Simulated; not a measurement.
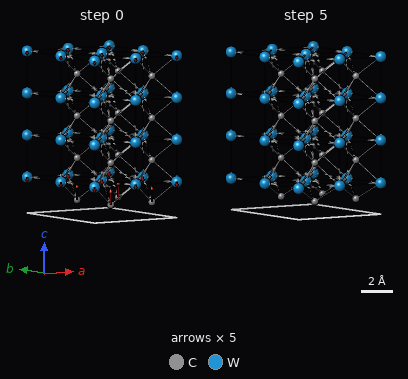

The structure of a slab of composition WC (cut from the P-6m2 phase) before (left) and after (right) a relaxation, at one scale. The red arrows give the displacements, 5 times their true length.

Style: ball-and-stick. Shown: the 2 × 2 repeat of the cell, outlined in the plane, without the vacuum, from a free direction.

Case: (0 0 1) slab, atoms relaxed. The slab is the (0 0 1) face of WC.

Computed with DFT PBEsol, scalar-relativistic, plane waves, PAW. (plane-wave cutoff 420 eV; k-point mesh 12 × 12 × 1; occupations gaussian; smearing width 0.1 eV; no spin polarisation; dipole correction; atoms relaxed in a fixed cell; force threshold 0.02 eV/Å; at most 60 steps)

What changed between the two?

Answer. The atom that moves furthest relative to the structure's centre is a C atom (0.23 Å along the normal (+c)). By element the largest moves are C 0.23 Å, W 0.09 Å. The lattice vectors keep their values. Some distances before and after: C–W 2.191 → 1.999 Å, C–W 2.191 → 2.252 Å, W–W 2.828 → 2.876 Å, C–W 2.191 → 2.149 Å. Among the angles between lasting bonds that change: W–C–W 82.8° → 92.9°, W–C–W 82.8° → 80.1°. Over 4 accepted moves (5 points after the start) the energy falls by 1.003 eV per cell of the calculation. Largest force component: 5.7 eV/Å at the start, 0.013 eV/Å at the end. 1 step only repeated the SCF at the same geometry.

The PBEsol relaxation behind this (8 atoms in its input) took 3.5 min on one thread of Intel Xeon at 2.5 GHz (Skylake/Cascade Lake), with a peak memory of 0.47 GiB. The command was `dft run input.yaml --threads 1 --pin off --max-ram 2560MiB --backend cpu --events-out ev --progress --plain --runs-dir out`. The host was shared with other jobs. The program was a development build.
